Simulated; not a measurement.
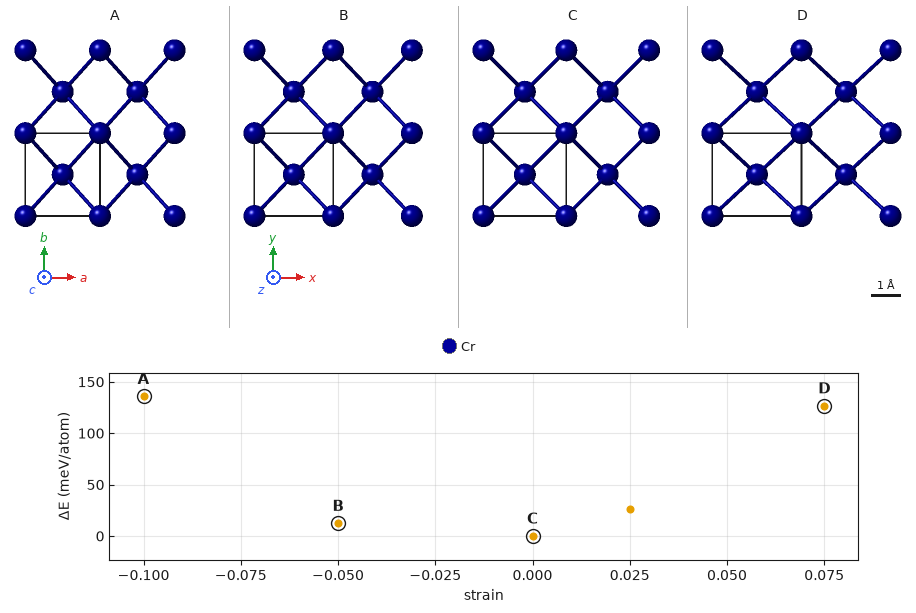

A scan of a crystal of Cr (Im-3m): the cell is strained along x alone, with the atoms kept at their fractional coordinates. x, y and z are the Cartesian axes of the input. The lettered frames are marked on the plot. A ball-and-stick model of the conventional cell (2 times the calculation's cell), repeated 2 × 2 × 3 with one cell outlined, seen along the c axis. Lengths and directions refer to the drawn axes.

These are results of DFT PBE, scalar-relativistic, plane waves, PAW, not measurements. (plane-wave cutoff 420 eV; k-point mesh 24 × 24 × 24; occupations gaussian; smearing width 0.15 eV; no spin polarisation). Energies (free energies at the smearing named) are counted from the cell as listed in its source, which wasn't relaxed.

> Describe the profile.

The lowest computed point lies at the strain 0.00 (0.0 meV/atom). At the ends of the scan the energy is 135.7 meV/atom (−0.10) and 126.6 meV/atom (0.075). The unrelaxed reference is under a pressure of −8.9 GPa, which tilts the curve. The distortion takes the space group from Im-3m to I4/mmm. At the strain −0.10 the cell of the drawing goes a 2.884 → 2.596 Å.

Cost: 5 of the runs behind this (PBE single point) took 3.5 to 9.5 s of wall time each (median 8.6 s), on one thread of Arm Neoverse V2 (where recorded). Launch command of the longest: `dft run input.yaml --threads 1 --pin off --max-ram 1228MiB --backend cpu --events-out ev --progress --plain --runs-dir out`. Some hosts were shared, so the times are rough. The program was a development build.
